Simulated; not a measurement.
## What a change does: single-point calculation on LaCo₂P₂

System: LaCo₂P₂ (I4/mmm, 5 atoms in the cell).
Method of run A: DFT PBEsol, scalar-relativistic, plane waves, PAW, spin-polarised.

The structure derives from a Materials Project entry. Text and figures count atoms from 1; the logs count them from 0 in places.

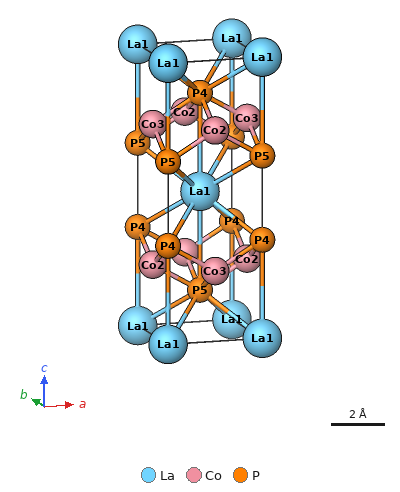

The input geometry (ball-and-stick view of the cell 2 times as large as that of the calculation, set on its symmetry axes, seen slightly off an axis; atoms are numbered from 1 in the order of the input).

**Input, run A**
```yaml
crystal:
  lattice:
    - [0.0, -3.800378647, 0.0]
    - [3.800378647, 0.0, 0.0]
    - [-1.9001893235, 1.9001893235, 5.5070500327]
  atoms:
    - { symbol: La, position: [0.0, 0.0, 0.0] }
    - { symbol: Co, position: [0.75, 0.25, 0.5], spin: 3.0 }
    - { symbol: Co, position: [0.25, 0.75, 0.5], spin: 3.0 }
    - { symbol: P, position: [0.35034909, 0.35034909, 0.70069818] }
    - { symbol: P, position: [0.64965091, 0.64965091, 0.29930182] }
magnetization:
  spin_polarized: true
basis:
  ecutwfc: 420
  fft_grid_basis: typed
kpoints:
  mp_grid: { grid: [10, 10, 10] }
hamiltonian:
  xc: pbesol
  pseudopotentials: { kind: paw }
scf:
  occupations: { method: gaussian, width: 0.05 }
output:
  forces: true
  stress: true
  eigenvalues: true
  bader: true
  write_density: true
  volumetric_format: npy
  populations: true
  elf: true
```

Command:
```bash
dft run input.yaml --threads 2 --pin off --max-ram 4096MiB --backend cpu --events-out ev --progress --plain --runs-dir out
```

Hardware: 2 threads of Arm Neoverse N1, 98 GiB of memory available, shared host.

**Output, shortened to warnings, some set-up lines, iterations and results (run A)**
```
Basis set: ecut = 420 eV, 1567 PW (Γ), exchange–correlation on 54×54×90 points (8 copies of the dense FFT grid, shifted against one another)
Symmetry: 16 space group operations
k-points: 102 of 1000
Initial density: superposition of atomic densities (chi_scale 0.1, normalization cell, long waves kept (reshape's long-wave potential 0.01 eV rms))
[...]
SCF iter   1: F=—  HF=-17839.211411 eV  |F-HF|=—  |Δ(HF+E_count)|=         —  Δρ=2.68e-1 (↑2.68e-1 ↓4.86e-2)  dr2=4.36e1  dr2_m=1.63e1  M=0.983 μB ∫|m|=2.343 μB  β_m=0.30  …
SCF iter   2: F=—  HF=-17828.186140 eV  |F-HF|=—  |Δ(HF+E_count)|=         —  Δρ=1.03e-1 (↑7.21e-2 ↓1.03e-1)  dr2=1.06e0  dr2_m=5.43e0  M=1.937 μB ∫|m|=2.318 μB  β_m=0.30  …
SCF iter   3: F=—  HF=-17829.897516 eV  |F-HF|=—  |Δ(HF+E_count)|=    1.71e0  Δρ=9.28e-2 (↑7.65e-2 ↓9.28e-2)  dr2=3.84e-1  dr2_m=5.15e0  M=1.309 μB ∫|m|=1.751 μB  β_m=0.55  …
SCF iter   4: F=—  HF=-17832.283511 eV  |F-HF|=—  |Δ(HF+E_count)|=    2.39e0  Δρ=4.19e-2 (↑2.33e-2 ↓4.19e-2)  dr2=2.70e0  dr2_m=6.78e-2  M=1.118 μB ∫|m|=1.260 μB  β_m=0.62  …
SCF iter   5: F=—  HF=-17832.712997 eV  |F-HF|=—  |Δ(HF+E_count)|=   4.29e-1  Δρ=2.98e-2 (↑1.04e-2 ↓2.98e-2)  dr2=2.78e-1  dr2_m=2.03e-1  M=0.954 μB ∫|m|=1.019 μB  β_m=0.56  …
SCF iter   6: F=—  HF=-17832.730733 eV  |F-HF|=—  |Δ(HF+E_count)|=   1.77e-2  Δρ=3.35e-3 (↑3.35e-3 ↓3.09e-3)  dr2=7.98e-2  dr2_m=3.30e-4  M=1.059 μB ∫|m|=1.172 μB  β_m=0.74  …
SCF iter   7: F=—  HF=-17832.713156 eV  |F-HF|=—  |Δ(HF+E_count)|=   1.76e-2  Δρ=5.64e-3 (↑5.64e-3 ↓1.93e-3)  dr2=1.02e-2  dr2_m=8.90e-3  M=1.073 μB ∫|m|=1.197 μB  β_m=0.87  …
SCF iter   8: F=—  HF=-17832.709929 eV  |F-HF|=—  |Δ(HF+E_count)|=   3.23e-3  Δρ=2.22e-3 (↑2.22e-3 ↓4.03e-4)  dr2=3.15e-3  dr2_m=6.77e-4  M=1.062 μB ∫|m|=1.176 μB  β_m=0.93  …
SCF iter   9: F=—  HF=-17832.709993 eV  |F-HF|=—  |Δ(HF+E_count)|=   6.40e-5  Δρ=3.53e-4 (↑3.01e-4 ↓3.53e-4)  dr2=2.46e-5  dr2_m=7.40e-5  M=1.060 μB ∫|m|=1.169 μB  β_m=0.97  …
SCF iter  10: F=—  HF=-17832.709990 eV  |F-HF|=—  |Δ(HF+E_count)|=   3.21e-6  Δρ=1.38e-4 (↑1.03e-4 ↓1.38e-4)  dr2=2.31e-6  dr2_m=1.04e-5  M=1.059 μB ∫|m|=1.167 μB  β_m=0.98  …
SCF iter  11: F=—  HF=-17832.709990 eV  |F-HF|=—  |Δ(HF+E_count)|=   5.29e-7  Δρ=2.89e-5 (↑2.89e-5 ↓2.50e-5)  dr2=2.04e-6  dr2_m=5.23e-9  M=1.058 μB ∫|m|=1.166 μB  β_m=0.99  …
SCF iter  12: F=—  HF=-17832.709990 eV  |F-HF|=—  |Δ(HF+E_count)|=   3.16e-8  Δρ=4.72e-6 (↑4.72e-6 ↓4.20e-6)  dr2=3.96e-8  dr2_m=2.19e-10  M=1.058 μB ∫|m|=1.166 μB  β_m=1.00  …
SCF iter  13: F=-17832.709990 eV  HF=-17832.709990 eV  |F-HF|=6.66e-8  |Δ(HF+E_count)|=   1.14e-9  Δρ=5.27e-6 (↑5.27e-6 ↓4.75e-6)  dr2=7.49e-8  dr2_m=6.48e-11  M=1.058 μB …
SCF 1 converged in 13 iterations: F = -17832.709990 eV  dr2 = 7.49e-8
SCF converged after 13 iterations
Magnetization: 1.0581 μB (28.0291 up, 26.9709 down)
Absolute magnetization: 1.1684 μB (∫|ρ↑−ρ↓|, with the PAW one-centre terms)
Spin contamination: 0.0256 ħ² per cell (⟨S²⟩ above its minimum at these occupations)
Per-site moments (μB) at R_I (Å): [(0.007476040015819297, 1.3004047449131584), (0.5120899808435256, 0.906778578925741), (0.5120899808435256, 0.906778578925741), (0.007521708446381353, 0.906778578925741), (0.007521708446381287, 0.906778578925741)]
Free energy (F): -17832.709990 eV
Harris-Foulkes:  -17832.709990 eV  (|F-HF|=6.66e-8)
Internal energy: -17832.705946 eV  (E = F + TS)
E sigma→0 (E₀):  -17832.707968 eV
Entropy (-TS):   -0.004044 eV (-0.809 meV/atom)
Fermi energy:    14.247364 eV
--- Per-component energies (eV) ---
  E_band       = -578.356574
  E_kinetic    = 1253.144072
  E_local      = -9144.577246  (includes V_loc(G=0)·N_el)
  E_nonlocal   = 1079.879614
  E_hartree    = 3989.906731
  E_xc         = -581.061955
  E_vxc        = -684.598014  (∫ρ·V_xc dr)
  E_paw        = -9406.296928  (= ΣΔE_a)
  E_vpaw       = -1061.985051  (= ΣTr[D̂ρ^β])
  E_aug_tail   = 0.000151  (compensation charges beyond the density's cutoff)
  E_ewald      = -5024.338922
  E_core_change = 0.638540  (= ΣΔE_core)
  E_smearing   = -0.004044  (= −TS)
  E_closure    = -0.000000  (closes the sum)
  Σ components = -17832.709990   (vs F -17832.709990, Δ=0.00e0)
--- Forces (eV/Å), atoms counted from 1 ---
  atom   1  La    -0.00000000     0.00000000     0.00000000
  atom   2  Co     0.00000000     0.00000000     0.00000000
  atom   3  Co     0.00000000     0.00000000    -0.00000000
  atom   4  P      0.00000000     0.00000000     0.27935647
  atom   5  P      0.00000000     0.00000000    -0.27935647
  max |Σ_I F_I| component: 5.55e-17 eV/Å
--- Stress (GPa, compression-positive) ---
       -4.145916       0.000000       0.000000
        0.000000      -4.145916       0.000000
        0.000000       0.000000      -2.654741
  P = ⅓ Tr σ = -3.6489 GPa (-36.489 kbar)
--- Löwdin populations: 5 sites ---
  site symbol       q [e]    m [muB]
     0     La     10.9990     0.0087
     1     Co     16.5765     0.5051
     2     Co     16.5765     0.5051
     3      P      5.1238     0.0356
     4      P      5.1238     0.0356
  spilling = 0.010915 (of n_electrons = 55.000000)
--- Bader charges: 5 sites ---
  site symbol  charge [e]  shift [e]    m [muB]
     0     La      1.4313     0.0000     0.0084
     1     Co      0.0164     0.0095     0.5162
     2     Co      0.0164     0.0095     0.5162
     3      P     -0.7320     0.0095     0.0087
     4      P     -0.7320     0.0095     0.0087
  estimated error of the sums over rays = 6.5e-4 e
```

For run B the input was changed thus:
```diff
-    - { symbol: La, position: [0.0, 0.0, 0.0] }
-    - { symbol: Co, position: [0.75, 0.25, 0.5], spin: 3.0 }
-    - { symbol: Co, position: [0.25, 0.75, 0.5], spin: 3.0 }
-    - { symbol: P, position: [0.35034909, 0.35034909, 0.70069818] }
-    - { symbol: P, position: [0.64965091, 0.64965091, 0.29930182] }
+    - { symbol: La, position: [0.0, 0.0, 0.0], spin: 0.01 }
+    - { symbol: Co, position: [0.7311959104, 0.248565831, 0.4742544396], spin: 0.51 }
+    - { symbol: Co, position: [0.25, 0.75, 0.5], spin: 0.51 }
+    - { symbol: P, position: [0.35034909, 0.35034909, 0.70069818], spin: 0.01 }
+    - { symbol: P, position: [0.64965091, 0.64965091, 0.29930182], spin: 0.01 }
-  elf: true
```

What does this change do to the results?

With the same functional and potentials, run B lies 22.8 meV per atom higher. The pressure goes from −3.65 to −3.05 GPa. The largest force goes from 0.279 to 1.576 eV/Å. The SCF takes 15 iterations against 13. The irreducible k-points go from 102 to 504. On the same kind of shared host run B took about 6 times as long.

**Output, shortened to warnings, some set-up lines, iterations and results (run B)**
```
Warning: where an SCF of this run starts from atoms to list the orders of its open shells, La (site 0, from 0) starts with 0.13 μB on its 4f shell, in the place of the 0.01 μB that the deck gives it: an open f shell starts with all that it can hold by Hund's first rule. To start from spheres of the given moment, type scf.initial_density.shell_occupations: []
Basis set: ecut = 420 eV, 1567 PW (Γ), exchange–correlation on 54×54×90 points (8 copies of the dense FFT grid, shifted against one another)
Symmetry: 1 space group operations
k-points: 504 of 1000 (time reversal used)
Initial density: superposition of atomic densities (chi_scale 0.1, normalization cell, long waves kept (reshape's long-wave potential 0.01 eV rms))
[...]
SCF iter   1: F=—  HF=-17833.117806 eV  |F-HF|=—  |Δ(HF+E_count)|=         —  Δρ=1.40e-1 (↑1.40e-1 ↓9.42e-2)  dr2=4.15e1  dr2_m=4.80e-1  M=0.214 μB ∫|m|=0.424 μB  β_m=0.30  …
SCF iter   2: F=—  HF=-17825.481876 eV  |F-HF|=—  |Δ(HF+E_count)|=    7.64e0  Δρ=2.70e-2 (↑2.48e-2 ↓2.70e-2)  dr2=1.26e0  dr2_m=3.02e-2  M=0.697 μB ∫|m|=0.766 μB  β_m=0.28  …
SCF iter   3: F=—  HF=-17828.131202 eV  |F-HF|=—  |Δ(HF+E_count)|=    2.65e0  Δρ=1.52e-2 (↑1.52e-2 ↓1.52e-2)  dr2=5.16e-1  dr2_m=2.30e-2  M=0.734 μB ∫|m|=0.808 μB  β_m=0.56  …
SCF iter   4: F=—  HF=-17831.821644 eV  |F-HF|=—  |Δ(HF+E_count)|=    3.69e0  Δρ=2.87e-2 (↑2.87e-2 ↓9.52e-3)  dr2=9.44e-1  dr2_m=8.68e-2  M=1.023 μB ∫|m|=1.081 μB  β_m=0.78  …
SCF iter   5: F=—  HF=-17832.542562 eV  |F-HF|=—  |Δ(HF+E_count)|=   7.21e-1  Δρ=1.45e-2 (↑1.45e-2 ↓7.52e-3)  dr2=4.99e-1  dr2_m=1.16e-2  M=1.079 μB ∫|m|=1.150 μB  β_m=0.81  …
[... 6 lines ...]
SCF iter  12: F=—  HF=-17832.595895 eV  |F-HF|=—  |Δ(HF+E_count)|=   2.92e-8  Δρ=3.20e-5 (↑3.20e-5 ↓3.05e-5)  dr2=2.44e-6  dr2_m=1.31e-9  M=1.061 μB ∫|m|=1.167 μB  β_m=0.85  …
SCF iter  13: F=—  HF=-17832.595895 eV  |F-HF|=—  |Δ(HF+E_count)|=   4.55e-8  Δρ=1.55e-5 (↑1.51e-5 ↓1.55e-5)  dr2=5.68e-7  dr2_m=6.44e-10  M=1.061 μB ∫|m|=1.167 μB  β_m=0.74  …
SCF iter  14: F=—  HF=-17832.595895 eV  |F-HF|=—  |Δ(HF+E_count)|=   5.55e-8  Δρ=4.17e-6 (↑4.17e-6 ↓3.42e-6)  dr2=3.08e-8  dr2_m=1.36e-10  M=1.061 μB ∫|m|=1.167 μB  β_m=0.87  …
SCF iter  15: F=-17832.595895 eV  HF=-17832.595895 eV  |F-HF|=8.39e-8  |Δ(HF+E_count)|=   1.03e-8  Δρ=7.00e-6 (↑4.95e-6 ↓7.00e-6)  dr2=9.29e-8  dr2_m=8.24e-10  M=1.061 μB …
SCF 1 converged in 15 iterations: F = -17832.595895 eV  dr2 = 9.29e-8
SCF converged after 15 iterations
Magnetization: 1.0607 μB (28.0304 up, 26.9696 down)
Absolute magnetization: 1.1689 μB (∫|ρ↑−ρ↓|, with the PAW one-centre terms)
Spin contamination: 0.0257 ħ² per cell (⟨S²⟩ above its minimum at these occupations)
Per-site moments (μB) at R_I (Å): [(0.008892834454657696, 1.3004047449131584), (0.5020482572600322, 0.8629230582260765), (0.5119046017889699, 0.906778578925741), (0.009152785556317749, 0.906778578925741), (0.006208695172554948, 0.8629230582260765)]
Free energy (F): -17832.595895 eV
Harris-Foulkes:  -17832.595895 eV  (|F-HF|=8.39e-8)
Internal energy: -17832.592296 eV  (E = F + TS)
E sigma→0 (E₀):  -17832.594095 eV
Entropy (-TS):   -0.003599 eV (-0.720 meV/atom)
Fermi energy:    14.238893 eV
--- Per-component energies (eV) ---
  E_band       = -578.632988
  E_kinetic    = 1253.533839
  E_local      = -9142.618357  (includes V_loc(G=0)·N_el)
  E_nonlocal   = 1080.174959
  E_hartree    = 3988.693006
  E_xc         = -581.128590
  E_vxc        = -684.682677  (∫ρ·V_xc dr)
  E_paw        = -9406.535321  (= ΣΔE_a)
  E_vpaw       = -1062.427434  (= ΣTr[D̂ρ^β])
  E_aug_tail   = 0.000123  (compensation charges beyond the density's cutoff)
  E_ewald      = -5025.350494
  E_core_change = 0.638540  (= ΣΔE_core)
  E_smearing   = -0.003599  (= −TS)
  E_closure    = -0.000000  (closes the sum)
  Σ components = -17832.595895   (vs F -17832.595895, Δ=0.00e0)
--- Forces (eV/Å), atoms counted from 1 ---
  atom   1  La     0.01575396     0.01394084    -0.25628597
  atom   2  Co    -0.75499699    -0.20175822     1.36834487
  atom   3  Co     0.12735594     0.07680218    -0.08932790
  atom   4  P      0.03837480     0.10998576    -0.13102258
  atom   5  P      0.57349321     0.00102295    -0.89168767
  max |Σ_I F_I| component: 2.08e-5 eV/Å
--- Stress (GPa, compression-positive) ---
       -1.496210       0.031582      -0.871294
        0.031582      -5.097627       0.161621
       -0.871293       0.161621      -2.555843
  P = ⅓ Tr σ = -3.0499 GPa (-30.499 kbar)
--- Löwdin populations: 5 sites ---
  site symbol       q [e]    m [muB]
     0     La     11.0007     0.0129
     1     Co     16.5801     0.5015
     2     Co     16.5756     0.5050
     3      P      5.1491     0.0367
     4      P      5.0960     0.0362
  spilling = 0.010882 (of n_electrons = 55.000000)
--- Bader charges: 5 sites ---
  site symbol  charge [e]  shift [e]    m [muB]
     0     La      1.4306     0.0000     0.0111
     1     Co      0.0024     0.0098     0.5124
     2     Co      0.0166     0.0096     0.5161
     3      P     -0.7640     0.0094     0.0123
     4      P     -0.6857     0.0100     0.0088
  estimated error of the sums over rays = 6.3e-4 e
```

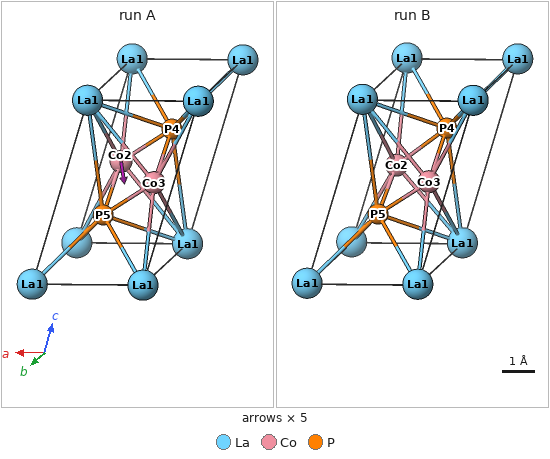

The two input geometries at one scale (ball-and-stick view of the cell of the calculation, seen at an oblique angle). The pink arrows on the first give the shifts of the atoms relative to the cell, magnified 5 times. Co2 moves most: 0.15 Å. P and La stay in place. The lattice vectors keep their values. Among the contacts that change: La1–Co2 3.346 → 3.487 Å, Co2–P5 2.198 → 2.092 Å, Co2–P4 2.198 → 2.292 Å.

**The two runs side by side**

| quantity | run A | run B |
| --- | --- | --- |
| outcome | converged | converged |
| free energy per atom (eV) | −3566.5420 | −3566.5192 |
| energy per atom, smearing taken to zero (eV) | −3566.5416 | −3566.5188 |
| gap on the mesh (eV) | 0.00 | 0.00 |
| net moment of the cell (μB) | 1.06 | 1.06 |
| absolute moment of the cell (μB) | 1.17 | 1.17 |
| pressure (GPa) | −3.65 | −3.05 |
| largest force (eV/Å) | 0.279 | 1.576 |
| SCF iterations | 13 | 15 |
| irreducible k-points | 102 | 504 |
| plane waves at Γ | 1567 | 1567 |
| wall time (shared host) | 98 s | 9.8 min |
